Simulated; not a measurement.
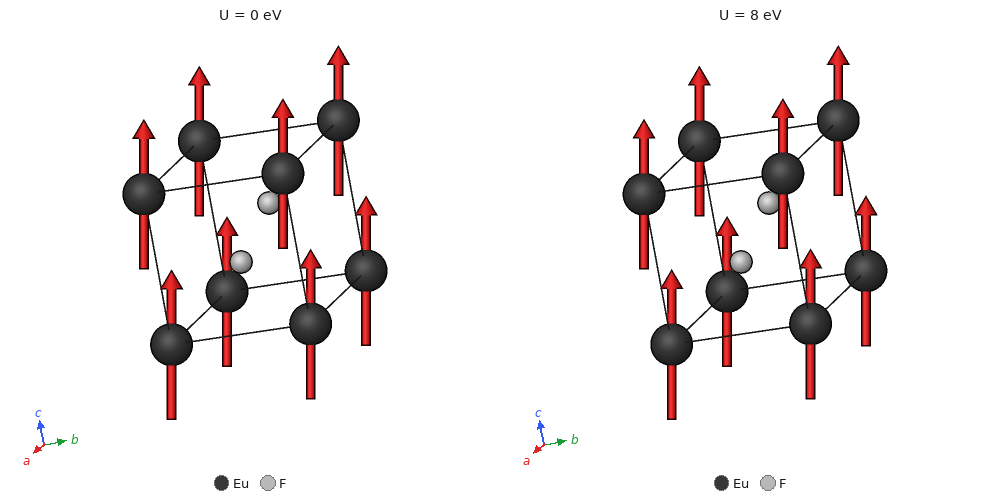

EuF2, fluorite (CaF₂ type), space group Fm-3m (No. 225), a = 5.796 Å, b = 5.796 Å, c = 5.796 Å, α = 90.00°, β = 90.00°, γ = 90.00°. The run's cell of 3 atoms at the smallest and the largest U, with site moments above 0.25 μB as arrows (red up, blue down). The cell is a structure as deposited in the Crystallography Open Database.

One fixed geometry was run with a growing Hubbard U on Eu f. Alike in all runs: unnamed code; functional PBEsol; potentials built-in PAW; cutoff 420 eV; k mesh 8 × 8 × 8 on the run's cell of 3 atoms; occupations fermi-dirac, width 0.05 eV; collinear spin, ferromagnetic start; no spin-orbit coupling.

```tsv
U (eV)	gap (eV)	mean size of the moment on Eu (μB)	pressure (GPa)
0	metal	6.71	-1.3
1	metal	6.74	-1.0
2	0.42	6.75	-0.7
3	?	?	?
4	1.36	6.76	-0.3
5	1.83	6.76	-0.1
6	2.30	6.76	0.0
8	3.22	6.77	0.2
```

**Fill in the row that is left out.**

At U = 3 eV the run gave a gap of 0.89 eV, 6.75 μB on Eu and a pressure of -0.5 GPa. A straight line between the neighbouring rows gives 0.89 eV and 6.75 μB, which is close.

**Where does the gap open?**

Between U = 1 and 2 eV; it reaches 3.22 eV at U = 8 eV.

Total energies at different U can't be compared. Each run keeps the state that it reached from its start, which need not be the lowest. Gaps are the least found on the k-mesh, which can miss the band edges.

Caveat: semilocal functionals underestimate gaps, so a compound with a small gap can come out metallic; semilocal functionals without U treat localised f shells poorly, and where the shell is open runs can settle in different occupations; the pressure holds a Pulay correction of +0.6 GPa for the finite cutoff.

Wall times with 3 atoms in the input: PBEsol band structure, 5.9 s; PBEsol+U band structure (7 runs), 5.5 to 11 s each. They ran on 2 threads of Intel Xeon Platinum 8488C (Sapphire Rapids). Launch command: `dft run input.yaml --threads 2 --pin off --max-ram 5632MiB --backend cpu --events-out ev --progress --plain --runs-dir out`. Each time covers all that its run computed. The hosts were shared, and the program was a development build.
